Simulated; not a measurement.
The calculation's input:

```
crystal:
  lattice:
    - [1.98672682529, 1.14703726739, 8.13217758202]
    - [-1.98672682529, 1.14703726739, 8.13217758202]
    - [0.0, -2.29407453478, 8.13217758202]
  atoms:
    - { symbol: In, position: [0.000522335799, 0.000522335799, 0.000522335799] }
    - { symbol: In, position: [0.888109697546, 0.888109697546, 0.888109697546] }
    - { symbol: Se, position: [0.385819605381, 0.385819605381, 0.385819605381] }
    - { symbol: Se, position: [0.169548361274, 0.169548361274, 0.169548361274] }
kpoints:
  mp_grid: { grid: [10, 10, 10] }
scf:
  occupations: { method: fixed }
hamiltonian:
  xc: lda
  pseudopotentials: { kind: paw }
relax:
  f_tol: 0.002
  max_steps: 80
  cell: { p_target: 2 }
output:
  forces: true
  stress: true
  write_density: true
  write_potential: true
  elf: true
  volumetric_format: npy
```

Run with:

```sh
dft run input.yaml --threads 1 --pin off --max-ram 3072MiB --backend cpu --events-out ev --progress --plain --runs-dir out
```

Below, planes, directions and counts refer to the conventional cell (a = 3.92 Å, b = 3.92 Å, c = 23.73 Å, α = 90.00°, β = 90.00°, γ = 120.00°).

The fields are those of the run's last geometry, not of the input's.

Space group R3m.

The calculation used an electronic-structure code, DFT, LDA, PAW with the program's default frozen-core files, scalar-relativistic; relaxation of cell and atoms.

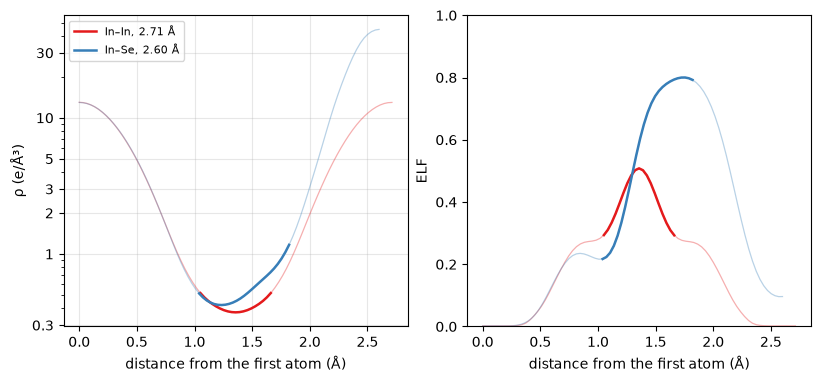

InSe. Valence pseudo-density and electron localisation function along straight lines between neighbouring atoms. Thin, pale parts lie inside the atomic spheres.

In a PAW calculation such maps are meaningful between the atoms, not at the nuclei.

### What can be read from the curves?

In–In (2.71 Å): the density is about 0.37 e/Å³ at the midpoint; the ELF reaches about 0.50 near the midpoint.
In–Se (2.60 Å): ρ at the midpoint is about 0.43 e/Å³; the ELF is about 0.50 at the midpoint.

Time and hardware: the LDA relaxation behind this (4 atoms in its input) needed 5.2 min of wall time on one thread of AMD EPYC 7R43 (Zen 3), with a peak memory of 0.63 GiB. The host was shared with other jobs. The program was a development build.
